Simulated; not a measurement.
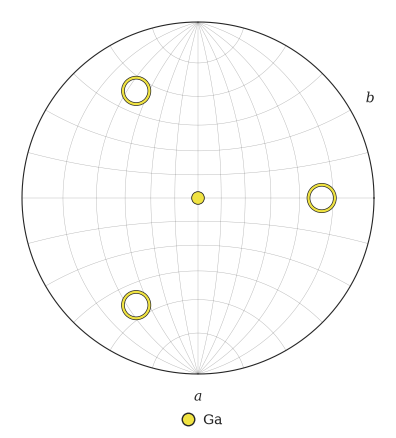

Directions from one phosphorus atom at (1/3, 2/3, 0.126) to its bonded neighbours, in stereographic projection down c (filled: above the plane of the page or in it, open: below). Crystal: GaP, the input geometry of an electronic-structure calculation (not necessarily at equilibrium). All values are computed from the atomic coordinates in the standard setting (tolerance 0.002 Å).

Neighbours are counted up to 2.79 Å for Ga.

```cif
data_structure
_symmetry_space_group_name_H-M 'P 1'
_symmetry_Int_Tables_number 1
_cell_length_a 3.8417
_cell_length_b 3.8417
_cell_length_c 6.3329
_cell_angle_alpha 90.000
_cell_angle_beta 90.000
_cell_angle_gamma 120.000
_cell_volume 80.94
loop_
_atom_site_label
_atom_site_type_symbol
_atom_site_fract_x
_atom_site_fract_y
_atom_site_fract_z
_atom_site_occupancy
Ga1 Ga 0.33333 0.66667 0.49995 1
Ga2 Ga 0.66667 0.33333 0.99995 1
P1 P 0.33333 0.66667 0.12605 1
P2 P 0.66667 0.33333 0.62605 1
```

Q: How many neighbours are there, and at what angles?

A: 4: 3 Ga at 2.36 Å, 1 Ga at 2.37 Å. Angles between bonds: 109° (3×), 110° (3×).

Q: What is the site's symmetry in the crystal?

A: Point group 3m (C3v), order 6: one threefold axis, three mirror planes. In P6₃mc (No. 186) this is Wyckoff position 2b.

Time and hardware: the PBE single point behind this (16 atoms in its input) took 1.8 s of wall time on 4 threads (processor not recorded). Launch command: `dft run input.yaml --threads 4 --pin off --max-ram 5120MiB --backend cpu --events-out ev --progress --plain --runs-dir out`. The program was a development build.
